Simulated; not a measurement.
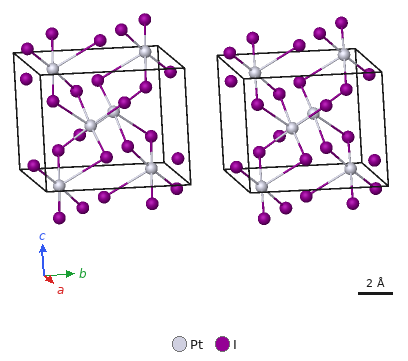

Two geometries of a crystal of PtI₂ (built on the database structure type), drawn at one scale. One is the start of a relaxation, the other its converged end. Style: ball-and-stick. Shown: the cell of the calculation, slightly off an axis.

Method: DFT, PBEsol, plane waves, PAW. Settings: plane-wave cutoff 420 eV; k-point mesh 4 × 2 × 4; occupations fermi dirac; smearing width 0.03 eV; no spin polarisation; cell and atoms relaxed; force threshold 0.01 eV/Å; at most 120 steps.

**Which one is relaxed?**

The right one is the relaxed one. The largest moves relative to the cell, 0.12 Å, are those of I atoms. Largest moves by element: I 0.12 Å, Pt 0.06 Å. The drawn cell changes as follows: a 6.802 → 6.727 Å (−1.1 %), b 8.917 → 8.541 Å (−4.2 %), c 7.024 → 6.870 Å (−2.2 %), β 103.3° → 104.8°; the volume changes by −8.0 %. Among the contacts that change: I–Pt 3.451 → 3.278 Å, I–Pt 2.624 → 2.606 Å, I–Pt 2.602 → 2.590 Å, I–Pt 2.633 → 2.624 Å. Among the angles between lasting bonds that change: Pt–I–Pt 103.0° → 100.6°. The space group stays P2_1/c (No. 14). After 3 accepted moves (5 points after the start) the energy has fallen by 10.0 meV per atom. Largest force component: 0.2 eV/Å at the start, 0.0044 eV/Å at the end. The pressure goes from −1.51 to −0.01 GPa. The line search rejected the trial step at point 1 of the run, counted from 0. At 1 point the geometry stayed and the basis and grid were re-selected for the new cell (energy shift of 0.5 meV per atom at most each time).

Limits of the set-up: without a dispersion correction the spacing of layers or molecules that only dispersion holds together is unreliable.

Timing: the PBEsol relaxation behind this (12 atoms in its input) took 92 s on 4 threads of Arm Neoverse V2, with a peak memory of 1.7 GiB. Launch command: `dft run input.yaml --threads 4 --pin off --max-ram 4608MiB --backend cpu --events-out ev --progress --plain --runs-dir out`. The host was shared, and the program was a development build.
